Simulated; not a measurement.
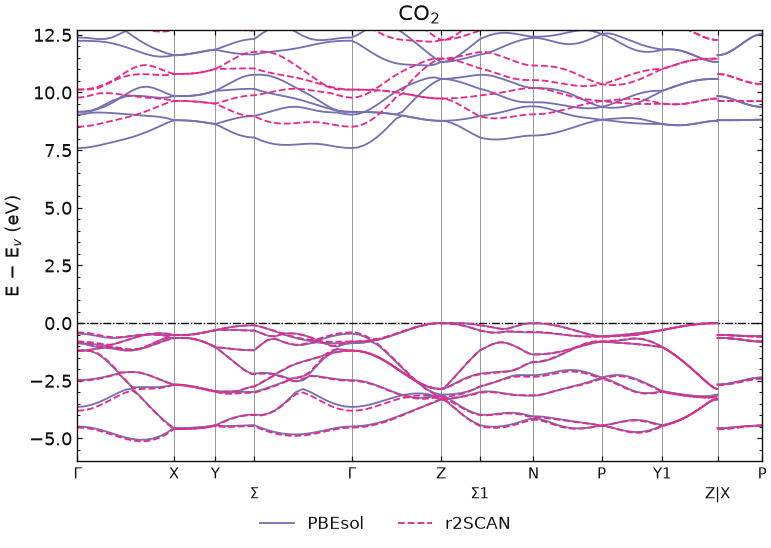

Band structures of CO2, space group I-42d (No. 122), 6 atoms in the primitive cell (a = 3.949 Å, c = 6.028 Å (tetragonal axes)), by two methods on the same cell. Each is counted from its own valence-band top.

### What changes from one method to the other?

PBEsol gives a gap of 7.59 eV along the path and r2SCAN gives a gap of 8.51 eV along the path. Over the top 3 filled bands the two differ by 0.01 eV on average.

Settings. PBEsol: built-in PAW, no spin polarisation, no spin-orbit coupling, 9×9×9 k mesh, 420 eV cutoff, Fermi-Dirac smearing of 0.05 eV. r2SCAN: built-in PAW, no spin polarisation, no spin-orbit coupling, 9×9×9 k mesh, 500 eV cutoff, Fermi-Dirac smearing of 0.05 eV.

In reduced coordinates of the cell that was run, X is (0.5, −0.5, 0), Y is (0.5, −0.5, 0.215), Σ is (0.357, −0.357, 0.357), Z is (0.5, 0.5, −0.5), Σ1 is (0.643, 0.357, −0.357), N is (0.5, 0, 0), P is (0.75, −0.25, −0.25) and Y1 is (0.785, 0.215, −0.5). The cell is at −8 GPa in r2SCAN and −7 GPa in PBEsol. The PAW data sets were made with another functional. LDA, GGA and most meta-GGA functionals understate gaps. The cell comes from a database of computed structures, and whether it is the stable form of this composition wasn't checked.

Wall-clock times with 6 atoms in the input: PBEsol band structure, 11 s; r2SCAN band structure, 23 s. They ran on 2 threads of Intel Xeon at 2.7 GHz. Launch command: `dft run input.yaml --threads 2 --pin off --max-ram 5632MiB --backend cpu --events-out ev --progress --plain --runs-dir out`. The times give a sense of scale, and aren't a controlled comparison. The hosts were shared, so the times are rough. The program was a development build.
